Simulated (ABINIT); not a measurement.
Mg: optical-spectrum calculation (part 2 of 2)

Continued. System: Mg (Im-3m, 1 atom in the cell). Method: Kohn-Sham DFT of a periodic cell, AM05, PseudoDojo NC SR PBEsol v0.4 stringent, no spin polarisation (ABINIT 10.8.3); cutoff 1034.03 eV, 8×8×8 k-mesh, fermi-dirac of 0.2 eV. The structure derives from a Materials Project entry. The geometry was changed: volume scaled by 0.92.

Geometry of the input (Å; fractional positions):
```
-1.7242  1.7242  1.7242
1.7242  -1.7242  1.7242
1.7242  1.7242  -1.7242
Mg 0.0000  0.0000  0.0000
```

### Output, continued
```
--- !ResultsGS
iteration_state: {dtset: 1, }
comment   : Summary of ground state results
lattice_vectors:
- [ -3.2582109,   3.2582109,   3.2582109, ]
- [  3.2582109,  -3.2582109,   3.2582109, ]
- [  3.2582109,   3.2582109,  -3.2582109, ]
lattice_lengths: [   5.64339,    5.64339,    5.64339, ]
lattice_angles: [109.471, 109.471, 109.471, ] # degrees, (23, 13, 12)
lattice_volume:   1.3835586E+02
convergence: {deltae:  2.473E-12, res2:  6.622E-15, residm:  5.986E-06, diffor: null, }
etotal    :  -5.92553303E+01
entropy   :   0.00000000E+00
fermie    :   1.77494071E-01
cartesian_stress_tensor: # hartree/bohr^3
- [ -1.20144229E-04,   0.00000000E+00,   0.00000000E+00, ]
- [  0.00000000E+00,  -1.20144229E-04,   0.00000000E+00, ]
- [  0.00000000E+00,   0.00000000E+00,  -1.20144229E-04, ]
pressure_GPa:   3.5348E+00
xred      :
- [  0.0000E+00,   0.0000E+00,   0.0000E+00, Mg]
cartesian_forces: # hartree/bohr
- [ -0.00000000E+00,  -0.00000000E+00,  -0.00000000E+00, ]
force_length_stats: {min:   0.00000000E+00, max:   0.00000000E+00, mean:   0.00000000E+00, }
...

 Integrated electronic density in atomic spheres:
 ------------------------------------------------
 Atom  Sphere_radius  Integrated_density
    1        2.00000          8.31275744
================================================================================

 ----iterations are completed or convergence reached----

 Mean square residual over all n,k,spin=   22.637E-09; max=  59.857E-07
 reduced coordinates (array xred) for    1 atoms
       0.000000000000      0.000000000000      0.000000000000
 rms dE/dt=  0.0000E+00; max dE/dt=  0.0000E+00; dE/dt below (all hartree)
    1       0.000000000000      0.000000000000      0.000000000000

 cartesian coordinates (angstrom) at end:
    1      0.00000000000000     0.00000000000000     0.00000000000000

 cartesian forces (hartree/bohr) at end:
    1     -0.00000000000000    -0.00000000000000    -0.00000000000000
 frms,max,avg= 0.0000000E+00 0.0000000E+00   0.000E+00  0.000E+00  0.000E+00 h/b

 cartesian forces (eV/Angstrom) at end:
    1     -0.00000000000000    -0.00000000000000    -0.00000000000000
 frms,max,avg= 0.0000000E+00 0.0000000E+00   0.000E+00  0.000E+00  0.000E+00 e/A
 length scales=  1.889726125908  1.889726125908  1.889726125908 bohr
              =  1.000000000000  1.000000000000  1.000000000000 angstroms
 Fermi (or HOMO) energy (hartree) =   0.17749   Average Vxc (hartree)=  -0.33573
 Eigenvalues (hartree) for nkpt=  40  k points:
 kpt#   1, nband=  9, wtk=  0.00781, kpt= -0.0312 -0.0312  0.0938 (reduced coord)
  -2.60237   -1.38631   -1.38620   -1.38620   -0.09312    0.64161    0.64161    0.65727
   0.73918
      occupation numbers for kpt#   1
   2.00000    2.00000    2.00000    2.00000    2.00000    0.00000    0.00000    0.00000
   0.00000
 prteigrs : prtvol=0 or 1, do not print more k-points.

--- !EnergyTerms
iteration_state     : {dtset: 1, }
comment             : Components of total free energy in Hartree
kinetic             :  3.38802857771895E+01
hartree             :  2.09820346068308E+01
xc                  : -7.74624680415773E+00
Ewald energy        : -2.79235567590061E+01
psp_core            :  6.63670336190992E-01
local_psp           : -6.10078173793180E+01
non_local_psp       : -1.81020059902911E+01
internal            : -5.92536362125617E+01
'-kT*entropy'       : -1.69412017307273E-03
total_energy        : -5.92553303327348E+01
total_energy_eV     : -1.61241968081724E+03
band_energy         : -1.33920513522700E+01
...

 Cartesian components of stress tensor (hartree/bohr^3)
  sigma(1 1)= -1.20144229E-04  sigma(3 2)=  0.00000000E+00
  sigma(2 2)= -1.20144229E-04  sigma(3 1)=  0.00000000E+00
  sigma(3 3)= -1.20144229E-04  sigma(2 1)=  0.00000000E+00

-Cartesian components of stress tensor (GPa)         [Pressure=  3.5348E+00 GPa]
- sigma(1 1)= -3.53476525E+00  sigma(3 2)=  0.00000000E+00
- sigma(2 2)= -3.53476525E+00  sigma(3 1)=  0.00000000E+00
- sigma(3 3)= -3.53476525E+00  sigma(2 1)=  0.00000000E+00

================================================================================
== DATASET  2 ==================================================================

--- !DatasetInfo
iteration_state: {dtset: 2, }
dimensions: {natom: 1, nkpt: 40, mband: 21, nsppol: 1, nspinor: 1, nspden: 1, mpw: 1557, }
cutoff_energies: {ecut:  38.0, pawecutdg:  -1.0, }
electrons: {nelect:   1.00000000E+01, charge:   0.00000000E+00, occopt:   3.00000000E+00, tsmear:   7.34986000E-03, }
meta: {optdriver: 0, ionmov: 0, optcell: 0, iscf: -3, paral_kgb: 0, }
...

 mkfilename : getden/=0, take file _DEN from output of DATASET   1.

 Real(R)+Recip(G) space primitive vectors, cartesian coordinates (Bohr,Bohr^-1):
 R(1)= -3.2582109  3.2582109  3.2582109  G(1)=  0.0000000  0.1534585  0.1534585
 R(2)=  3.2582109 -3.2582109  3.2582109  G(2)=  0.1534585  0.0000000  0.1534585
 R(3)=  3.2582109  3.2582109 -3.2582109  G(3)=  0.1534585  0.1534585  0.0000000
 Unit cell volume ucvol=  1.3835586E+02 bohr^3
 Angles (23,13,12)=  1.09471221E+02  1.09471221E+02  1.09471221E+02 degrees

 getcut: wavevector=  0.0000  0.0000  0.0000  ngfft=  32  32  32
         ecut(hartree)=     38.000   => boxcut(ratio)=   2.04539
--------------------------------------------------------------------------------

================================================================================

--- !BeginCycle
iteration_state: {dtset: 2, }
solver: {iscf: -3, nstep: 120, nline: 4, wfoptalg: 0, }
tolerances: {tolwfr: 1.00E-12, }
...

     iter   Etot(hartree)      deltaE(h)  residm     vres2
 Non-SCF case, kpt    1 ( -0.03125 -0.03125  0.09375), residuals and eigenvalues=
  4.69E-13  2.07E-13  2.16E-13  9.20E-14  1.62E-13  2.71E-13  3.51E-13  2.31E-13
  6.24E-14  2.26E-13  1.11E-13  5.94E-13  6.72E-13  8.19E-13  7.72E-14  1.57E-13
  5.63E-13  7.81E-13  1.49E-11  1.43E-06  2.73E-09
 -2.6024E+00 -1.3863E+00 -1.3862E+00 -1.3862E+00 -9.3117E-02  6.4161E-01
  6.4161E-01  6.5727E-01  7.3918E-01  7.3918E-01  7.9749E-01  7.9749E-01
  8.1274E-01  8.1603E-01  8.9021E-01  8.9021E-01  1.2020E+00  1.4865E+00
  1.4865E+00  1.6683E+00  1.7578E+00
 prteigrs : prtvol=0 or 1, do not print more k-points.

--- !ResultsGS
iteration_state: {dtset: 2, }
comment   : Summary of ground state results
lattice_vectors:
- [ -3.2582109,   3.2582109,   3.2582109, ]
- [  3.2582109,  -3.2582109,   3.2582109, ]
- [  3.2582109,   3.2582109,  -3.2582109, ]
lattice_lengths: [   5.64339,    5.64339,    5.64339, ]
lattice_angles: [109.471, 109.471, 109.471, ] # degrees, (23, 13, 12)
lattice_volume:   1.3835586E+02
convergence: {deltae:  0.000E+00, res2:  0.000E+00, residm:  9.914E-13, diffor:  0.000E+00, }
etotal    :  -5.92553303E+01
entropy   :   0.00000000E+00
fermie    :   1.77494072E-01
cartesian_stress_tensor: null
pressure_GPa: null
xred      :
- [  0.0000E+00,   0.0000E+00,   0.0000E+00, Mg]
cartesian_forces: null
force_length_stats: {min: null, max: null, mean: null, }
...

 Integrated electronic density in atomic spheres:
 ------------------------------------------------
 Atom  Sphere_radius  Integrated_density
    1        2.00000          8.31275744
================================================================================

 ----iterations are completed or convergence reached----

 Mean square residual over all n,k,spin=   33.462E-14; max=  99.136E-14
 reduced coordinates (array xred) for    1 atoms
       0.000000000000      0.000000000000      0.000000000000

 cartesian coordinates (angstrom) at end:
    1      0.00000000000000     0.00000000000000     0.00000000000000
 length scales=  1.889726125908  1.889726125908  1.889726125908 bohr
              =  1.000000000000  1.000000000000  1.000000000000 angstroms
 Eigenvalues (hartree) for nkpt=  40  k points:
 kpt#   1, nband= 21, wtk=  0.00781, kpt= -0.0312 -0.0312  0.0938 (reduced coord)
  -2.60237   -1.38631   -1.38620   -1.38620   -0.09312    0.64161    0.64161    0.65727
   0.73918    0.73918    0.79749    0.79749    0.81274    0.81603    0.89021    0.89021
   1.20201    1.48648    1.48648    1.66833    1.75775
      occupation numbers for kpt#   1
   2.00000    2.00000    2.00000    2.00000    2.00000    0.00000    0.00000    0.00000
   0.00000    0.00000    0.00000    0.00000    0.00000    0.00000    0.00000    0.00000
   0.00000    0.00000    0.00000    0.00000    0.00000
 prteigrs : prtvol=0 or 1, do not print more k-points.

--- !EnergyTerms
iteration_state     : {dtset: 2, }
comment             : Components of total free energy in Hartree
kinetic             :  3.38802856707979E+01
hartree             :  2.09820346068308E+01
xc                  : -7.74624680415773E+00
Ewald energy        : -2.79235567590061E+01
psp_core            :  6.63670336190992E-01
local_psp           : -6.10078173793180E+01
non_local_psp       : -1.81020059110159E+01
internal            : -5.92536362396782E+01
'-kT*entropy'       : -1.69412017309457E-03
total_energy        : -5.92553303598512E+01
...

--- !EnergyTermsDC
iteration_state     : {dtset: 2, }
comment             : '"Double-counting" decomposition of free energy'
band_energy         : -1.33920513436049E+01
Ewald energy        : -2.79235567590061E+01
psp_core            :  6.63670336190992E-01
xc_dc               : -1.86016984461427E+01
internal            : -5.92536362125627E+01
'-kT*entropy'       : -1.69412017309457E-03
total_energy_dc     : -5.92553303327358E+01
...

================================================================================
== DATASET  3 ==================================================================

--- !DatasetInfo
iteration_state: {dtset: 3, }
dimensions: {natom: 1, nkpt: 40, mband: 17, nsppol: 1, nspinor: 1, nspden: 1, mpw: 1557, }
cutoff_energies: {ecut:  38.0, pawecutdg:  -1.0, }
electrons: {nelect:   1.00000000E+01, charge:   0.00000000E+00, occopt:   3.00000000E+00, tsmear:   7.34986000E-03, }
meta: {optdriver: 8, wfk_task: 7, }
...

 mkfilename : getwfk/=0, take file _WFK from output of DATASET   2.

--------------------------------------------------------------------------------

 Computation of velocity matrix elements (DDK)

 Parameters extracted from the Abinit header:
    ecut:     38.0
    nkpt:    1024
    mband:   21
    nsppol:  1
    nspinor: 1
    useylm:  0
    inclvkb: 2
    bmin: 1, bmax: 21
    Computing diagonal and off-diagonal matrix elements
    Between band index bmin: 1, bmax: 21

== END DATASET(S) ==============================================================
================================================================================

 -outvars: echo values of variables after computation  --------
            acell      1.8897261259E+00  1.8897261259E+00  1.8897261259E+00 Bohr
           etotal1    -5.9255330333E+01
           etotal2    -5.9255330333E+01
           etotal3     0.0000000000E+00
            fcart1    -0.0000000000E+00 -0.0000000000E+00 -0.0000000000E+00
            fcart3     0.0000000000E+00  0.0000000000E+00  0.0000000000E+00
            rprim     -1.7241709410E+00  1.7241709410E+00  1.7241709410E+00
                       1.7241709410E+00 -1.7241709410E+00  1.7241709410E+00
                       1.7241709410E+00  1.7241709410E+00 -1.7241709410E+00
           strten1    -1.2014422895E-04 -1.2014422895E-04 -1.2014422895E-04
                       0.0000000000E+00  0.0000000000E+00  0.0000000000E+00
           strten3     0.0000000000E+00  0.0000000000E+00  0.0000000000E+00
                       0.0000000000E+00  0.0000000000E+00  0.0000000000E+00
 Calculation completed.
```

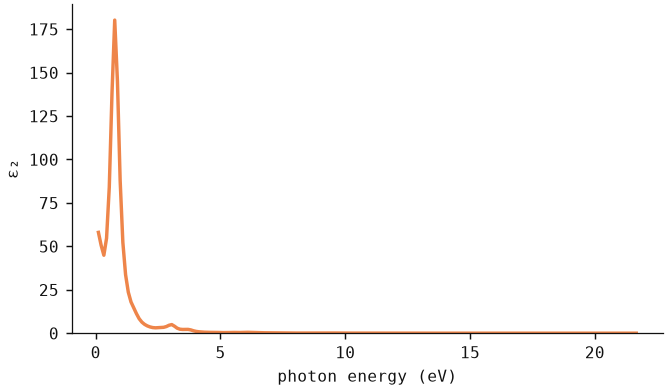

Fig. 1: Imaginary part of the dielectric function (first component that the program prints). The highest peak, 180.2, lies at 0.76 eV.

The ABINIT run behind this took 39 s on one thread of Arm Neoverse V1. The host was shared, so the time is rough.
